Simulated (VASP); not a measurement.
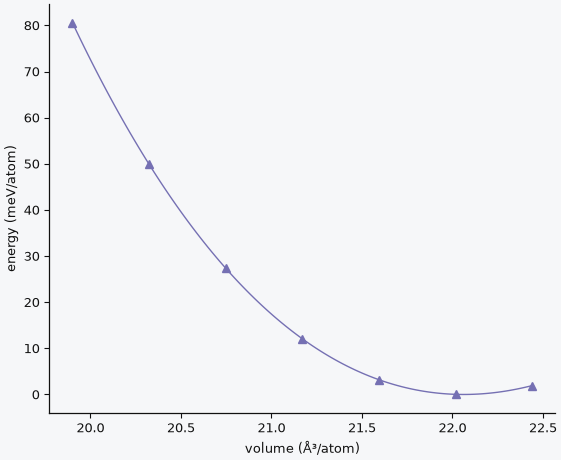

The figure shows the energy against volume for TePd, space group P6_3/mmc (No. 194).

The given structure:
```yaml
crystal:
  lattice:
    - [4.15210, 0.00000, 0.00000]
    - [-2.07605, 3.59582, 0.00000]
    - [0.00000, 0.00000, 5.67190]
  atoms:
    - { symbol: Te, position: [0.66667, 0.33333, 0.75000] }
    - { symbol: Te, position: [0.33333, 0.66667, 0.25000] }
    - { symbol: Pd, position: [0.00000, 0.00000, 0.50000] }
    - { symbol: Pd, position: [0.00000, 0.00000, 0.00000] }
```

Computed with VASP 6.6.1: plane-wave DFT, no spin polarisation; energies at scaled volumes of the given cell, shape and fractions fixed, counted from the fit's minimum, third-order Birch-Murnaghan fit. Level: PBE.

- k mesh: 7×7×5
- occupations: Fermi–Dirac
- smearing width: 0.05 eV
- potentials: VASP PAW PBE potentials, recommended
- wave cutoff: 520 eV

This calculation gives: equilibrium volume 22.06 Å³/atom and bulk modulus 98.6 GPa.

Now Pd is replaced by Rh on all its sites, which gives TeRh in the same structure. The second calculation uses k mesh 8×8×5. What happens?

The equilibrium volume falls from 22.06 to 20.33 Å³/atom (−7.8 %) and the bulk modulus rises from 98.6 to 123.8 GPa (+26 %).

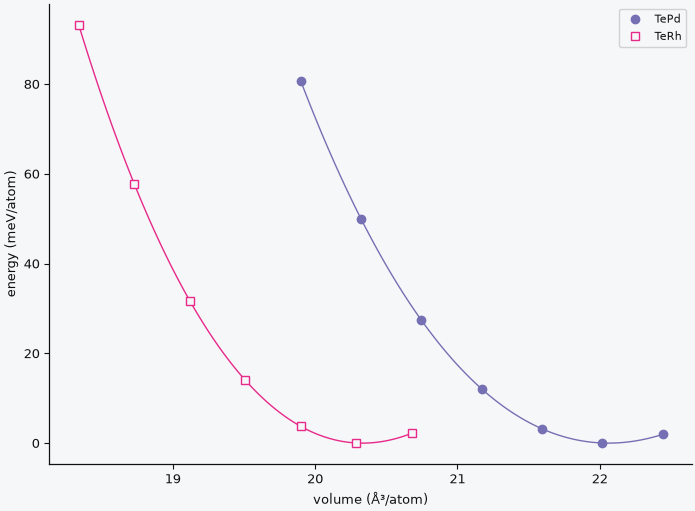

The two results together.

For both, limits of the calculation: the atomic fractions, and in a volume scan the shape, are frozen while scaling, which makes layered, chain and framework solids too stiff.

V0 and the bulk modulus come from third-order Birch–Murnaghan fits.

Wall-clock times with 4 atoms in the input: PBE equation of state (13 runs), 38 s to 5.6 min each; PBE single point (2 runs), 35 to 60 s each. They ran on one MPI rank of Intel Xeon 6975P-C (Granite Rapids) or Intel Xeon Platinum 8488C (Sapphire Rapids). Launch command: `mpirun -np 1 vasp_std > vasp.out`. The times give a sense of scale, and aren't a controlled comparison. The hosts were shared with other jobs, which can slow a run.
